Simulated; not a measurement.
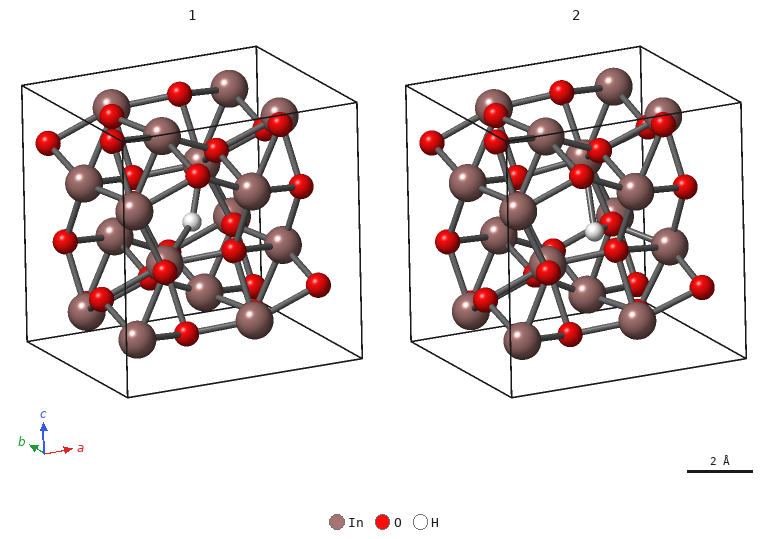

Two geometries of a defect cell of composition In16HO24 (cell charge +1), drawn at one scale. One is the start of a relaxation, the other its converged end. A ball-and-stick model of the cell of the calculation, reduced to other axes (origin shifted), seen slightly off an axis. Lengths and directions refer to the drawn axes.

Level of theory: DFT PBE, scalar-relativistic, plane waves, PAW. (plane-wave cutoff 420 eV; k-point mesh 2 × 2 × 2; occupations gaussian; smearing width 0.01 eV; mesh shifted by (0.5, 0.5, 0.5); no spin polarisation; atoms relaxed in a fixed cell; force threshold 0.025 eV/Å; at most 45 steps)

**Which of the two is the end point?**

Structure 2 is the relaxed one. Case: H interstitial, charge +1, atoms relaxed at the host's cell. After 7 accepted moves (8 points after the start) the energy has fallen by 3.416 eV per cell of the calculation. The largest force component goes from 1.1 to 0.01 eV/Å. The line search rejected the trial step at point 5 of the run, counted from 0. The largest move is that of the H atom, 0.76 Å along [3 0 −2]. By element the largest moves are H 0.76 Å, O 0.40 Å, In 0.17 Å. The cell doesn't change. Near-neighbour distances that change, for instance: H–O 2.016 → 0.988 Å, H–In 2.160 → 2.640 Å, In–O 2.284 → 2.711 Å, H–In 2.140 → 2.420 Å. New near contacts form, among them: H–O (2.02 → 0.99 Å). Bond angles that change, for instance: O–In–O 92.2° → 77.4°, O–In–O 92.2° → 79.1°, O–In–O 105.2° → 92.4°.

Limits of the set-up: the periodic images lie only 8.1 Å apart, so the values are limited by the cell's size; the cell is charged, on a uniform background, and energies carry no finite-size correction.

Run time: the PBE relaxation behind this (41 atoms in its input) took 3.7 min (wall time) on 4 threads of Arm Neoverse V2, with a peak memory of 2.3 GiB. The command was `dft run input.yaml --threads 4 --pin off --max-ram 10240MiB --backend cpu --events-out ev --progress --plain --runs-dir out`. The machine was shared, so the time is rough. The program was a development build.
